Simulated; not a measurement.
## Run report: HgS, geometry relaxation

HgS (6 atoms in the cell), computed with DFT PBE, scalar-relativistic, plane waves, PAW, no spin polarisation.

The structure derives from an entry of the Crystallography Open Database. Figures and captions count atoms from 1; the log counts them from 0 in places.

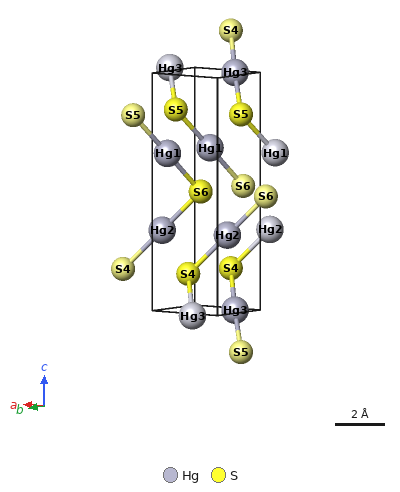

The structure as given in the input (ball-and-stick view of the cell of the calculation, seen at an oblique angle; neighbours outside the cell are drawn fainter; atoms are numbered from 1 in the order of the input). Near neighbours in the crystal (not all of them lie inside the picture): Hg has 2 S at 2.37 Å; S has 2 Hg at 2.37 Å.

The input:
```yaml
crystal:
  lattice:
    - [4.4499277311, 1.0e-10, 0.0]
    - [-2.2249638656, 3.8537504601, 0.0]
    - [0.0, 0.0, 9.7594402608]
  atoms:
    - { symbol: Hg, position: [0.7676393294, 0.0, 0.6666666667] }
    - { symbol: Hg, position: [0.0, 0.7676393294, 0.3333333333] }
    - { symbol: Hg, position: [0.2323606706, 0.2323606706, 0.0] }
    - { symbol: S, position: [0.4486927006, 0.0, 0.1666666667] }
    - { symbol: S, position: [0.0, 0.4486927006, 0.8333333333] }
    - { symbol: S, position: [0.5513072994, 0.5513072994, 0.5] }
basis:
  ecutwfc: 420
kpoints:
  mp_grid: { grid: [9, 9, 4] }
hamiltonian:
  xc: pbe
scf:
  occupations: { method: gaussian, width: 0.02 }
output:
  forces: true
  stress: true
  eigenvalues: true
relax:
  adjacent_minimum: "off"
  f_tol: 0.005
  max_steps: 80
  cell: { stress_tol: 0.05 }
```

Run as:
```bash
dft run input.yaml --threads 4 --pin off --max-ram 7168MiB --backend cpu --events-out ev --progress --plain --runs-dir out
```

Log:
```
Engine: dft, aarch64-unknown-linux-gnu
Pseudopotentials: kind: paw
Pseudopotential: Hg, paw, valence charge 20, recommended cutoff 420 eV (normal), Hg.paw
Pseudopotential: S, paw, valence charge 6, recommended cutoff 420 eV (normal), S.paw
Functional definition: PBE
  parameter kappa = 0.804
  parameter beta = 0.06672455060314922
  exchange = pbe_x(kappa = kappa, mu = beta*pi^2/3)
  correlation = pbe_c(beta = beta)
Crystal: 6 atoms, lattice volume = 167.364 Å³
Basis set: ecut = 420 eV, 3291 PW (Γ), exchange–correlation on 60×60×144 points (8 copies of the dense FFT grid, shifted against one another)
Bands: 47, of which v1, the nominal top of the filled ones, is band 39 counted from 1 (38 counted from 0)
Symmetry: 6 space group operations
Space group: P3221 (ITA 154), of the structure as read, at distance tolerance 5.5e-5 Å
k-points: 43 of 324 (time reversal used)
Non-local potential: Hg, projectors of the file, l = 0: 3, l = 1: 2, l = 2: 2, l = 3: 1
Non-local potential: S, projectors of the file, l = 0: 2, l = 1: 2, l = 2: 2
PAW form: soft (Blöchl's): semilocal exchange-correlation on the pseudo side does not see the compensation charge
PAW one-centre angular grid: Hg, 590 points (default); XC on 64 Gauss nodes
PAW one-centre angular grid: S, 110 points (default); XC on 64 Gauss nodes
Initial density: superposition of atomic densities (neutral atoms: chi_scale 0, normalization atom), corrected by the library's trained network
Initial wavefunctions: pseudopotential atomic-orbital guess
Functional: x = pbe(κ = 0.804, μ = 0.2195149727645171), c = pbe(β = 0.06672455060314922)
SCF iter   1: F=—  HF=-44147.467388 eV  |F-HF|=—  |Δ(HF+E_count)|=         —  Δρ=1.27e-3  dr2=2.19e-3  ethr=1.77e-3  ⟨swp⟩=7.0  Hψ=8426  notcnv=0  defer=4
preconditioner: auto → Resta (q_TF=auto, 2.402 Å⁻¹)  ε∞=5.5  [insulator: Δε(μ)=1.816 eV  Ē_g=9.923 eV  σ=0.020 eV  W_gap=1.00  n_scr=36 (ndim 8)  ℏωp=21.1 eV  f_vac=0.084  D(μ)=0.00/eV (n_scr^D=0)  ε∞_Penn≈5.5]
SCF iter   2: F=—  HF=-44147.468408 eV  |F-HF|=—  |Δ(HF+E_count)|=   1.02e-3  Δρ=6.76e-4  dr2=3.72e-4  ethr=2.81e-6  ⟨swp⟩=2.0  Hψ=3704  notcnv=0  defer=130
SCF iter   3: F=—  HF=-44147.468939 eV  |F-HF|=—  |Δ(HF+E_count)|=   5.31e-4  Δρ=2.10e-4  dr2=5.96e-5  ethr=4.77e-7  ⟨swp⟩=2.0  Hψ=2549  notcnv=0  defer=130
SCF iter   4: F=—  HF=-44147.469133 eV  |F-HF|=—  |Δ(HF+E_count)|=   1.94e-4  Δρ=4.58e-5  dr2=3.78e-6  ethr=7.64e-8  ⟨swp⟩=2.0  Hψ=2980  notcnv=0  defer=130
SCF iter   5: F=—  HF=-44147.469138 eV  |F-HF|=—  |Δ(HF+E_count)|=   5.51e-6  Δρ=1.54e-5  dr2=5.12e-7  ethr=4.84e-9  ⟨swp⟩=2.0  Hψ=3046  notcnv=0  defer=130
SCF iter   6: F=-44147.469139 eV  HF=-44147.469139 eV  |F-HF|=2.03e-8  |Δ(HF+E_count)|=   5.70e-7  Δρ=4.20e-6  dr2=3.55e-8  ethr=1.28e-10  ⟨swp⟩=9.9  Hψ=8862  notcnv=0
SCF 1 converged in 6 iterations: F = -44147.469139 eV  dr2 = 3.55e-8
  greatest PAW one-centre occupation: 1.000 electrons in one spin orbital (limit 2), on the Hg atom at site 2 (counted from 0), in its partial waves of l = 0
relax step   1: F+E_penalty+E_count = -44147.46913874 eV  Δ(F+E_penalty+E_count) = +0.000e0 eV  max|allowed force component| = 3.350e-3 eV/Å  Δτ_max = 0.0000 Å  P = +0.033 GPa  Ω = 167.364 Å³  (6 SCF iters, dr2 threshold 1.00e-7 eV, accepted)
Initial density: handed on by an earlier stage of this run
Initial wavefunctions: pseudopotential atomic-orbital guess (no wavefunctions were taken with the density)
iter 1 solved again at ethr=3.88e-7 eV; its pass at ethr=3.10e-3 eV (dr2=3.03e-4 eV) is discarded
SCF iter   1: F=—  HF=-44147.469055 eV  |F-HF|=—  |Δ(HF+E_count)|=         —  Δρ=4.25e-6  dr2=3.52e-8  ethr=3.88e-7  ⟨swp⟩=3.0  Hψ=13299  notcnv=0
eigensolver tolerance schedule: the retry pair's looser diagonalisation over-reported the residual by 8588.74 of it (diagonalisation noise at an unbounded share of the residual, at the tolerance the schedule requests for it); recorded, not acted on — ethr = c·dr2/N_el stays at c = 1.0e-1
preconditioner: auto → Resta (q_TF=auto, 2.402 Å⁻¹)  ε∞=5.5  [insulator: Δε(μ)=1.811 eV  Ē_g=9.924 eV  σ=0.020 eV  W_gap=1.00  n_scr=36 (ndim 8)  ℏωp=21.1 eV  f_vac=0.081  D(μ)=0.00/eV (n_scr^D=0)  ε∞_Penn≈5.5]
SCF iter   2: F=—  HF=-44147.469139 eV  |F-HF|=—  |Δ(HF+E_count)|=   8.33e-5  Δρ=2.65e-6  dr2=1.43e-8  ethr=4.52e-11  ⟨swp⟩=3.4  Hψ=4535  notcnv=0
SCF iter   3: F=—  HF=-44147.469139 eV  |F-HF|=—  |Δ(HF+E_count)|=   1.49e-8  Δρ=9.12e-7  dr2=1.35e-9  ethr=1.83e-11  ⟨swp⟩=2.0  Hψ=3182  notcnv=0
SCF iter   4: F=—  HF=-44147.469139 eV  |F-HF|=—  |Δ(HF+E_count)|=   1.43e-9  Δρ=3.79e-7  dr2=2.41e-10  ethr=1.73e-12  ⟨swp⟩=2.4  Hψ=3072  notcnv=0
SCF iter   5: F=-44147.469139 eV  HF=-44147.469139 eV  |F-HF|=1.46e-11  |Δ(HF+E_count)|=  3.78e-10  Δρ=7.30e-8  dr2=7.64e-12  ethr=1.00e-12  ⟨swp⟩=5.0  Hψ=6963  notcnv=0
SCF 2 converged in 5 iterations: F = -44147.469139 eV  dr2 = 7.64e-12
relax step   2: F+E_penalty+E_count = -44147.46913875 eV  Δ(F+E_penalty+E_count) = -9.444e-9 eV  max|allowed force component| = 3.369e-3 eV/Å  Δτ_max = 0.0000 Å  P = +0.033 GPa  Ω = 167.364 Å³  stress off target by 4.26e-2 GPa  SCF on the basis re-selected at this cell (its energy is not comparable with the rows above)  (5 SCF iters)
```

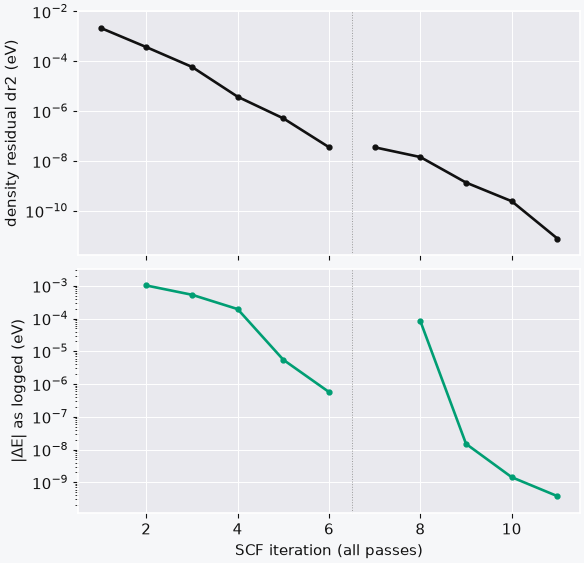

Convergence of the self-consistent field: density residual dr2 and size of the energy change against the SCF iteration. The dotted lines part the SCF passes of the relaxation: geometry steps, rejected trials and re-solves on a re-selected basis. The passes take 6 and 5 iterations.

```
basis re-selected at this cell: Δ(F+E_penalty+E_count) = -9.444e-9 eV, ΔP = +0.000 GPa vs the last step (what re-selecting the basis moved, of the pressure what is left beyond the Pulay correction that the steps carried, after the strain that the cell walked since its last selection, with what the two solves' SCF thresholds leave and, on support functions, any second-order correction that the steps lacked; it is no measure of the basis error at this ecutwfc). This SCF's stress stands 4.26e-2 GPa from its target on what of the cell is left free (relax.cell.stress_tol is 5.00e-2 GPa) and its largest allowed force component is 3.37e-3 eV/Å (relax.f_tol is 5.00e-3 eV/Å): within both
SCF converged after 5 iterations
Free energy (F): -44147.469139 eV
Harris-Foulkes:  -44147.469139 eV  (|F-HF|=1.46e-11)
Internal energy: -44147.469139 eV  (E = F + TS)
E sigma→0 (E₀):  -44147.469139 eV
Fermi energy:    7.261468 eV
--- Per-component energies (eV) ---
  E_band       = -1596.221727
  E_kinetic    = 2125.671427
  E_local      = -10730.968291  (includes V_loc(G=0)·N_el)
  E_nonlocal   = 302.900655
  E_hartree    = 4544.478106
  E_xc         = -949.619293
  E_vxc        = -1044.923940  (∫ρ·V_xc dr)
  E_paw        = -31633.394023  (= ΣΔE_a)
  E_vpaw       = -1337.860423  (= ΣTr[D̂ρ^β])
  E_aug_tail   = 0.002758  (compensation charges beyond the density's cutoff)
  E_ewald      = -7806.540478
  E_smearing   = -0.000000  (= −TS)
  E_closure    = -0.000000  (closes the sum)
  Σ components = -44147.469139   (vs F -44147.469139, Δ=0.00e0)
--- Forces (eV/Å), atoms counted from 1 ---
  atom   1  Hg    -0.00038152    -0.00000000    -0.00000000
  atom   2  Hg     0.00019076    -0.00033041     0.00000000
  atom   3  Hg     0.00019076     0.00033041    -0.00000000
  atom   4  S     -0.00336884    -0.00000000     0.00000000
  atom   5  S      0.00168442    -0.00291750     0.00000000
  atom   6  S      0.00168442     0.00291750     0.00000000
  max |Σ_I F_I| component: 4.73e-17 eV/Å
--- Stress (GPa, compression-positive) ---
        0.042557       0.000000      -0.000000
        0.000000       0.042557       0.000000
       -0.000000       0.000000       0.012826
  P = ⅓ Tr σ = 0.0326 GPa (0.326 kbar)
--- Band table (eV; the first three rows and the last of 43) ---
  k-point 0: bands = ["-107.6097", "-107.6097", "-107.6097", "-56.2012", "-56.2012", "-56.1998", "-55.9973", "-55.9970", "-55.9970", "-55.9850", "-55.9850", "-55.9846", "-6.2959", "-5.4344", "-5.4344", "-0.5109", "-0.5109", "-0.0131", "0.0401", "0.0401", "0.2456", "0.4050", "0.4853", "0.4853", "0.6916", "0.6916", "0.7156", "0.7156", "0.8025", "0.8127", "2.7615", "2.7615", "4.6761", "4.7891", "5.1353", "5.1353", "6.2583", "6.3218", "6.3218", "8.1667", "9.8651", "9.8651", "11.0519", "11.0519", "11.8914", "12.8781", "12.8781"]
  k-point 1: bands = ["-107.6097", "-107.6097", "-107.6097", "-56.2016", "-56.2007", "-56.1999", "-55.9973", "-55.9971", "-55.9970", "-55.9851", "-55.9849", "-55.9846", "-6.2321", "-5.7654", "-5.1443", "-0.8822", "-0.2162", "-0.0606", "0.1002", "0.1241", "0.3118", "0.3803", "0.3943", "0.4930", "0.6764", "0.6892", "0.7257", "0.7502", "0.7928", "0.8055", "2.7231", "2.9692", "4.0956", "5.1168", "5.1185", "5.1776", "6.2772", "6.2933", "6.3560", "8.3883", "9.5345", "9.7217", "10.9543", "11.6827", "11.9358", "12.4884", "13.3821"]
  k-point 2: bands = ["-107.6097", "-107.6097", "-107.6097", "-56.2017", "-56.2002", "-56.2002", "-55.9972", "-55.9972", "-55.9969", "-55.9851", "-55.9847", "-55.9847", "-6.0476", "-6.0476", "-5.0232", "-1.0442", "-0.1293", "-0.1293", "0.2485", "0.2679", "0.2821", "0.2821", "0.4220", "0.4220", "0.6751", "0.6769", "0.7651", "0.7651", "0.7834", "0.7834", "2.7275", "3.4387", "3.4387", "5.1167", "5.2103", "5.2103", "6.2571", "6.3472", "6.3472", "8.9342", "8.9342", "9.5898", "10.9927", "12.0630", "12.0630", "12.7773", "12.7773"]
  k-point 42: bands = ["-107.6097", "-107.6097", "-107.6097", "-56.2017", "-56.2003", "-56.2003", "-55.9973", "-55.9973", "-55.9970", "-55.9851", "-55.9848", "-55.9848", "-5.7600", "-5.7600", "-5.1544", "-0.9314", "0.0088", "0.0088", "0.2511", "0.3682", "0.3682", "0.4368", "0.5230", "0.5230", "0.7236", "0.7262", "0.7817", "0.7817", "0.8618", "0.8618", "2.8750", "2.8750", "2.9174", "4.3388", "4.3388", "4.6228", "5.1168", "5.1168", "5.8226", "9.5141", "9.8648", "9.8648", "11.2417", "11.2417", "11.5462", "12.4740", "13.0617"]
--- Relaxed structure (1 steps of the walk, 1 accepted, 1 SCFs on fresh bases) ---
  F+E_penalty+E_count = -44147.46913875 eV   max|allowed force component| = 3.369e-3 eV/Å   (the final SCF, on the basis selected at the relaxed cell)
  cell:  # Å, volume = 167.3638 Å³
    - [4.4499277311072465, 7.886740600375267e-11, 0.0]
    - [-2.2249638656219246, 3.8537504601042905, 0.0]
    - [0.0, 0.0, 9.7594402608]
  atoms:
    - { symbol: Hg, position: [0.7676393294, 0.0, 0.6666666666666666] }
    - { symbol: Hg, position: [0.0, 0.7676393294000001, 0.33333333333333337] }
    - { symbol: Hg, position: [0.23236067059999999, 0.23236067060000004, 0.0] }
    - { symbol: S, position: [0.44869270060000005, 0.0, 0.16666666666666666] }
    - { symbol: S, position: [2.7755575615628914e-17, 0.44869270060000005, 0.8333333333333334] }
    - { symbol: S, position: [0.5513072994000001, 0.5513072994000001, 0.5] }
```

Trajectory as extended XYZ (Å, eV, eV/Å), 2 frames, from step=1 to step=2:
```
6
Lattice="4.4499 0.0000 0.0000 -2.2250 3.8537 0.0000 0.0000 0.0000 9.7594" Properties=species:S:1:pos:R:3:forces:R:3 step=1 energy=-44147.46914 pressure_GPa=0.03
Hg    3.4159    0.0000    6.5063   -0.0004   0.0000   0.0000
Hg   -1.7080    2.9583    3.2531    0.0002  -0.0003   0.0000
Hg    0.5170    0.8955    0.0000    0.0002   0.0003   0.0000
S     1.9967    0.0000    1.6266   -0.0034   0.0000   0.0000
S    -0.9983    1.7291    8.1329    0.0017  -0.0029   0.0000
S     1.2266    2.1246    4.8797    0.0017   0.0029   0.0000
6
Lattice="4.4499 0.0000 0.0000 -2.2250 3.8537 0.0000 0.0000 0.0000 9.7594" Properties=species:S:1:pos:R:3:forces:R:3 step=2 energy=-44147.46914 pressure_GPa=0.03
Hg    3.4159    0.0000    6.5063   -0.0004   0.0000   0.0000
Hg   -1.7080    2.9583    3.2531    0.0002  -0.0003   0.0000
Hg    0.5170    0.8955    0.0000    0.0002   0.0003   0.0000
S     1.9967    0.0000    1.6266   -0.0034   0.0000   0.0000
S    -0.9983    1.7291    8.1329    0.0017  -0.0029   0.0000
S     1.2266    2.1246    4.8797    0.0017   0.0029   0.0000
```

Key numbers:

- outcome: converged
- space group (tolerance 0.01 Å): P3₂21 (154)
- electrons treated: 78
- free energy: −44147.4691 eV
- Fermi energy: 7.261 eV
- gap on the k-point mesh: 1.81 eV
- pressure: 0.03 GPa
- final volume: 167.36 Å³
- largest force (length of the vector) at the end: 0.003 eV/Å
- final cell: a = 4.450 Å, b = 4.450 Å, c = 9.759 Å, α = 90.00°, β = 90.00°, γ = 120.00°
- hardware: 4 threads of Arm Neoverse V2, 24 GiB of memory available, shared host
- wall time: 15 s (CPU time 60 s)
- peak memory: 0.61 GiB

Remarks:

Spin–orbit coupling is left out, which matters for Hg.
